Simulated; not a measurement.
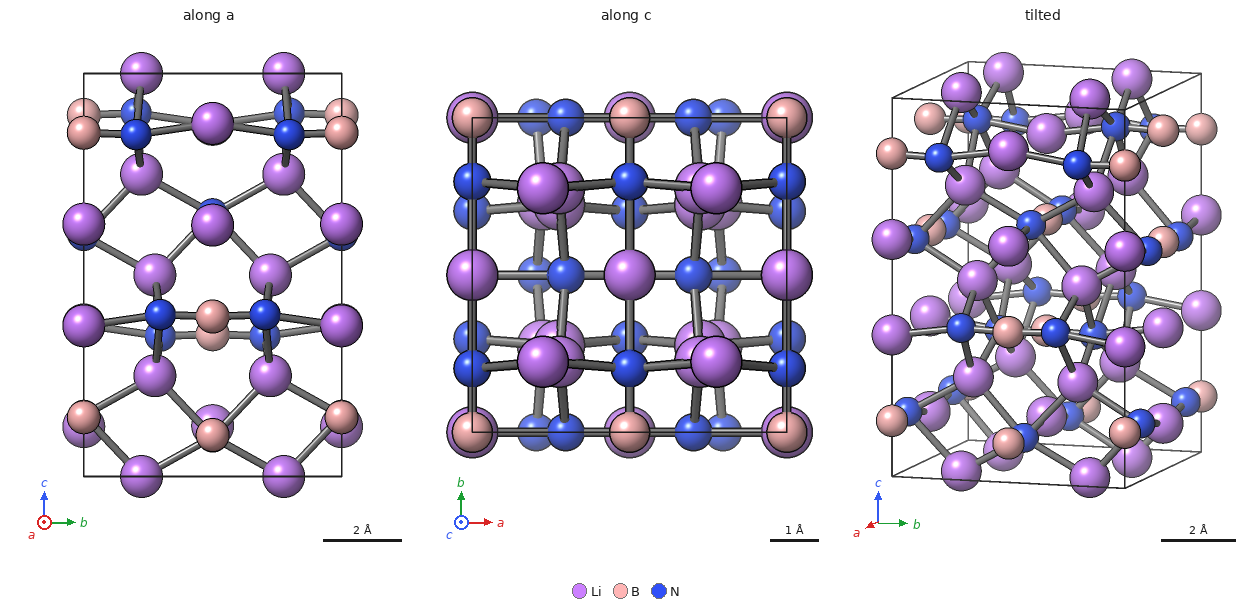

Crystal structure, ball-and-stick style, seen along the a axis, along the c axis and slightly off an axis. The frame is the conventional unit cell; atoms at its boundary are shown with their periodic copies.

Describe the arrangement of the atoms.

Chemical formula Li3BN2. The atoms follow space group I4_1/amd (No. 141); the Bravais lattice is body-centred tetragonal. One cell contains 24 Li, 8 B, 16 N, 48 atoms in all. B is coordinated by two N in a nearly linear arrangement at about 1.3 Å. Each N atom is coordinated by five Li and one B (about 2.0 to 2.2 Å to Li, 1.3 Å to B). Li takes two kinds of site: 8e with two N at about 2.0 Å; 16g with four N in a distorted tetrahedral arrangement at about 2.1 to 2.2 Å. With all bonds counted the structure is a three-dimensional framework. Leaving out the bonds to Li, what remains is separate BN2 groups.

The initial geometry was a structure listed in the Materials Project. Earlier steps of the study may have refined or changed the cell and positions. It was run through an electronic-structure code as a DFT input.

Cost: the run behind this (24 atoms in its input) took 36 s of wall time on one thread of Arm Neoverse V2. Command: `dft run input.yaml --threads 1 --pin off --max-ram 2560MiB --backend cpu --events-out ev --progress --plain --runs-dir out`. The host was shared, and the program was a development build.
